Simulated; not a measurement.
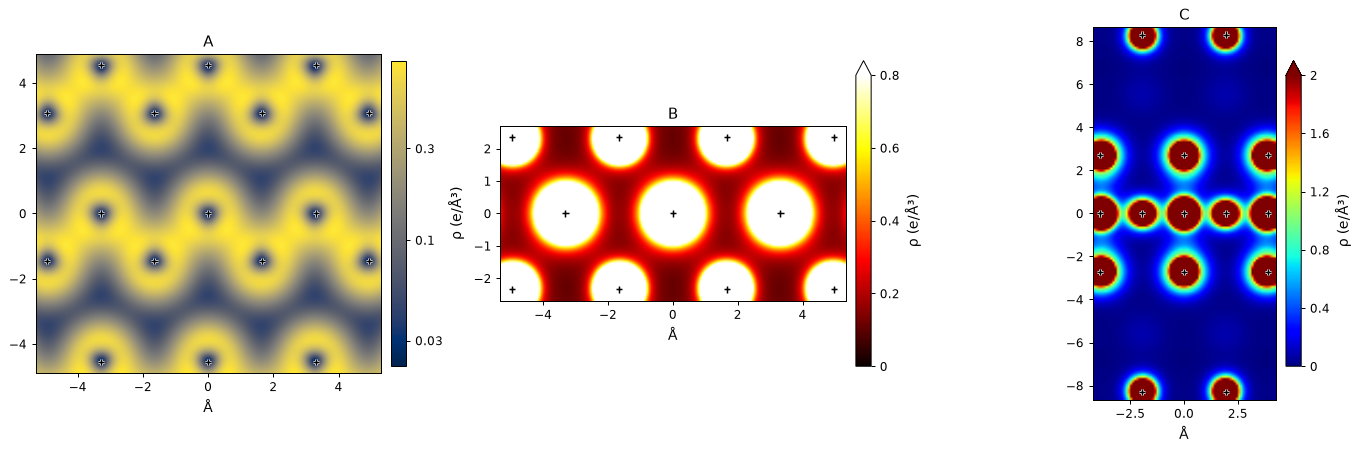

The valence charge density (pseudo) of 3 systems, each on a plane through atoms (crosses mark nuclei in the plane).

The calculation used an electronic-structure code, DFT, r2SCAN, plane-wave PAW, default files, scalar-relativistic.

System 1: MnHg, the (101̄) plane of the conventional cell. Space group Pm-3m; spin-polarised.

```xyz
2
Lattice="3.3150 0.0000 0.0000 0.0000 3.3150 0.0000 0.0000 0.0000 3.3150" Properties=species:S:1:pos:R:3 pbc="T T T"
Mn    1.6575    1.6575    1.6575
Hg    0.0000    0.0000    0.0000
```

System 2: P, the (010) plane of the conventional cell. Space group Cmce; a structure from a database of computed crystals, not necessarily the ambient phase.

```cif
data_structure
_symmetry_space_group_name_H-M 'P 1'
_symmetry_Int_Tables_number 1
_cell_length_a 3.2955
_cell_length_b 10.9301
_cell_length_c 4.5436
_cell_angle_alpha 90.000
_cell_angle_beta 90.000
_cell_angle_gamma 90.000
_cell_volume 163.66
loop_
_atom_site_label
_atom_site_type_symbol
_atom_site_fract_x
_atom_site_fract_y
_atom_site_fract_z
_atom_site_occupancy
P1 P 0.00000 0.59586 0.91118 1
P2 P 0.50000 0.09586 0.91118 1
P3 P 0.00000 0.40414 0.08882 1
P4 P 0.50000 0.90414 0.08882 1
P5 P 0.00000 0.90414 0.41118 1
P6 P 0.50000 0.40414 0.41118 1
P7 P 0.00000 0.09586 0.58882 1
P8 P 0.50000 0.59586 0.58882 1
```

System 3: WI$_{2}$O$_{2}$, the (100) plane of the conventional cell. Space group Immm.

```
W I O
1.0
     3.74840    0.00000    0.00000
     0.00000    3.90490    0.00000
     0.00000    0.00000   16.62830
W I O
2 4 4
Direct
  0.00000 0.00000 0.00000
  0.50000 0.50000 0.50000
  0.00000 0.00000 0.16288
  0.50000 0.50000 0.66288
  0.50000 0.50000 0.33712
  0.00000 0.00000 0.83712
  0.00000 0.50000 0.00000
  0.50000 0.00000 0.50000
  0.50000 0.00000 0.00000
  0.00000 0.50000 0.50000
```

Q: Match each panel to its system.

A: Panel A is system 2, P: the plane holds P. P–P (2.20 Å): ρ at the midpoint is about 0.79 e/Å³. Panel B is system 1, MnHg: the plane holds Mn and Hg. Mn–Hg (2.87 Å): the density is about 0.24 e/Å³ at the midpoint. Panel C is system 3, WI$_{2}$O$_{2}$: the plane holds W, I and O. W–I (2.71 Å): the density is about 0.51 e/Å³ at the midpoint.

Timing: 3 timed runs behind this (inputs of 2 to 5 atoms) took 53 s to 4.5 min of wall time each, on one thread of Arm Neoverse N1 or Arm Neoverse V1. Launch command: `dft run input.yaml --threads 1 --pin off --max-ram 3072MiB --backend cpu --events-out ev --progress --plain --runs-dir out`. The hosts were shared, and the program was a development build.
